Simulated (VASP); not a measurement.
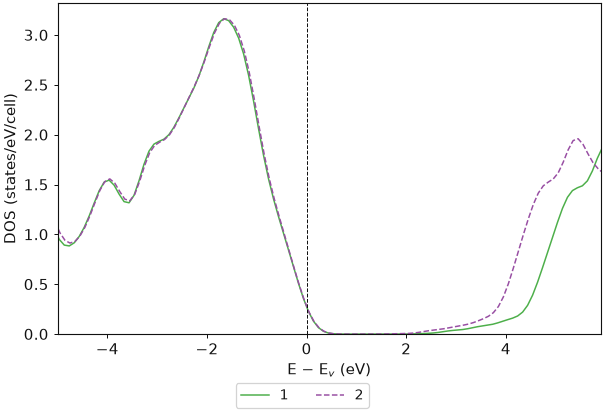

Total densities of states of wurtzite GaN, space group P6_3mc, 4 atoms in the cell (a = 3.181 Å, c = 5.181 Å (hexagonal axes)), by two methods on the same cell. The DOS curves are built from the levels of the k mesh with Gaussians 0.55 eV wide, which also blur the band edges; ripples of that width can come from the mesh. Each is counted from its own valence-band top.

Q: Which curve is which? The methods: r2SCAN, PBEsol.

A: 1 is r2SCAN; 2 is PBEsol. r2SCAN gives a gap of 2.36 eV and PBEsol gives a gap of 1.91 eV.

Settings. r2SCAN: VASP PAW PBE potentials, release 64 (Ga_d, N), no spin polarisation, no spin-orbit coupling, 12×12×6 k mesh, 520 eV cutoff, Gaussian smearing of 0.02 eV (VASP). PBEsol: VASP PAW PBE potentials, release 64 (Ga_d, N), no spin polarisation, no spin-orbit coupling, 12×12×6 k mesh, 520 eV cutoff, Gaussian smearing of 0.02 eV (VASP 6.6.1).

Gaps are the smallest over all k points computed. The PAW data sets were made with another functional. LDA, GGA and most meta-GGA functionals understate gaps. The cell was derived from a database entry in an earlier step, so it needn't be the measured one.

Wall time of the runs with 4 atoms in the input: PBEsol band structure, 3 min; r2SCAN band structure, 12 min. They ran on one MPI rank of Intel Xeon Platinum 8559C (Emerald Rapids). Launch command: `mpirun -np 1 vasp_std > vasp.out`. This isn't a like-for-like benchmark. The hosts were shared with other jobs, which can slow a run.
